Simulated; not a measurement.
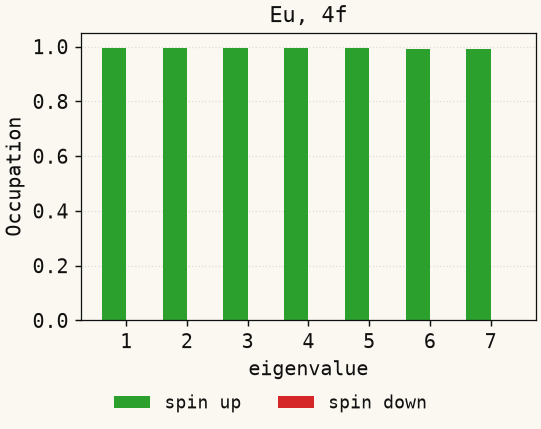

Write a caption with the findings.

Eigenvalues of the local occupation matrix of the f shell (Löwdin-orthogonalised atomic projectors). System: EuAl₂Ge₂, space group P1 (No. 1), 5 atoms in the cell, EuAl2Ge2 type, all atoms moved at random (sigma 0.03 A), cell strained at random (1 %). DFT PBE+U, scalar-relativistic, plane waves, PAW, Ueff = 6 eV on Eu f, spin-polarised, 8×8×4 k mesh, 420 eV cutoff, Gaussian smearing of 0.05 eV.

Counting eigenvalues over 0.6 as filled, Eu has 7 filled f states (f⁷), 7 up and 0 down; the eigenvalues sum to 7.0.

The atoms aren't at rest in this cell (largest force 0.7 eV/Å), so the relaxed material can differ. Spin-orbit coupling is left out, which matters for Eu. Open shells can settle in several states, and this one need not be the lowest.

Cost: the PBE+U single point behind this (5 atoms in its input) took 37 s (wall time) on 4 threads of Intel Xeon Platinum 8488C (Sapphire Rapids), with a peak memory of 1.2 GiB. The host was shared with other jobs. The program was a development build.
